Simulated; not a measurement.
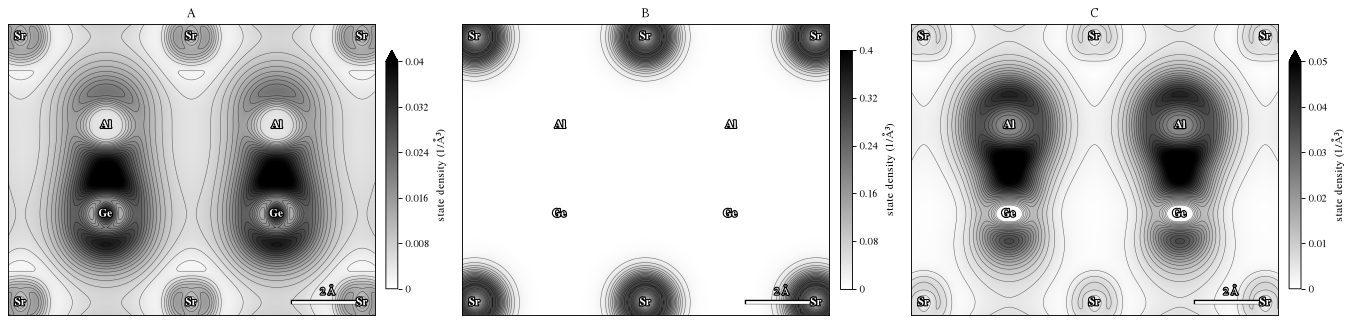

SrAlGe: densities of the states in three energy windows, on the (110) plane of the conventional cell.

Space group P-6m2. The cell comes from a database of computed structures, not from a measurement.

These are results of an electronic-structure code, DFT PBE, scalar-relativistic, plane waves, PAW, not measurements.

In a PAW calculation such maps are meaningful between the atoms, not at the nuclei.

> Match the panels to the energy ranges (zero at the Fermi level): −17.77 to −17.47 eV, −6.1 to −4.1 eV and −4.1 to −2.0 eV.

Panel A: −4.1 to −2.0 eV, the middle third of the occupied valence band, mainly Ge 4p (50 %) and Al 3p (35 %).
Panel B: −17.77 to −17.47 eV, a separate group of bands (semicore or deep states), mainly Sr 4p (over 95 %).
Panel C: −6.1 to −4.1 eV, the lower third of the occupied valence band, mainly Ge 4p (45 %), Al 3s (35 %) and Al 3p (10 %).
The characters are Löwdin shares on a minimal set of atomic orbitals. At the bottom of an sp band the diffuse p orbitals of such a set take a share of s-like charge between the atoms, so the p share there is overstated.

Cost of the run: 23 s on 1 thread of Arm Neoverse N1 (shared host), peak memory 0.42 GiB.
